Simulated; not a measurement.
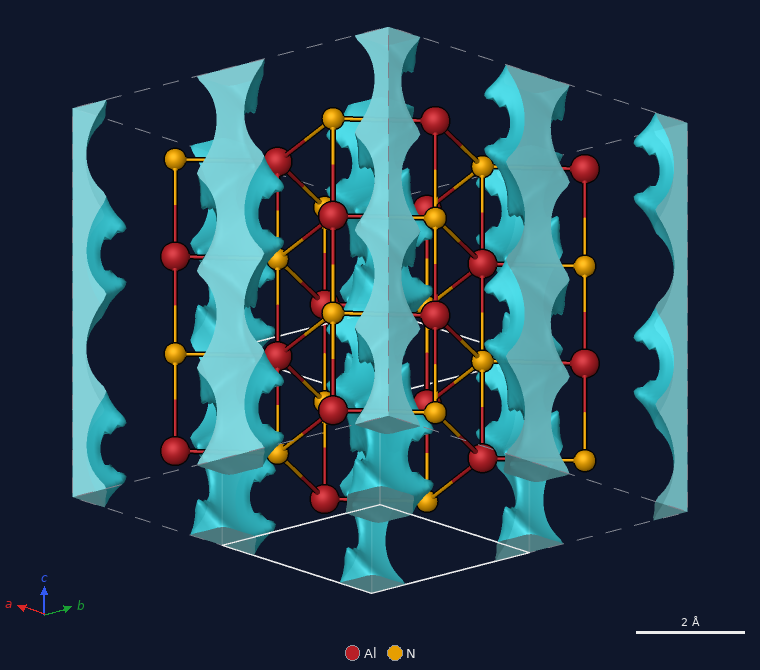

The teal surface encloses the points that the centre of a probe sphere of radius 0.35 Å can occupy in AlN (P6_3/mmc), computed on a grid of about 0.14 Å (2×2×2 cells shown, view from a free direction; pale faces close the region where the box cuts it).

The atoms' radii are Shannon crystal radii (six-coordinate where tabulated): Al 0.68 Å, N 1.32 Å.

The cell is taken from the input geometry of an electronic-structure calculation (not necessarily at equilibrium).

```
CELL_PARAMETERS angstrom
3.31212 0.00000 0.00000
-1.65606 2.86838 0.00000
0.00000 0.00000 4.18756
ATOMIC_POSITIONS crystal
Al 0.33333 0.66667 0.75000
Al 0.66667 0.33333 0.25000
N 0.33333 0.66667 0.25000
N 0.66667 0.33333 0.75000
```

Describe the connectivity of the accessible space.

Where they connect, they form one-dimensional channels along [001].

What share of the cell can the probe's centre reach?

About 9.1 % of the volume (3.6 Å³ of 39.8 Å³).

Give the largest included and the largest free sphere.

The largest sphere that fits anywhere has a diameter of 1.72 Å; the largest that can travel through the crystal, about 1.2 Å.

How does the connectivity change as the probe shrinks?

Below a radius of about 0.59 Å the space forms one-dimensional channels along [001]. Below a radius of about 0.20 Å the space forms a three-dimensional network. These are grid estimates, good to about 0.05 Å.

Run time: the PBE single point behind this (16 atoms in its input) took 0.53 s on 4 threads (processor not recorded). Launch command: `dft run input.yaml --threads 4 --pin off --max-ram 5120MiB --backend cpu --events-out ev --progress --plain --runs-dir out`. The program was a development build.
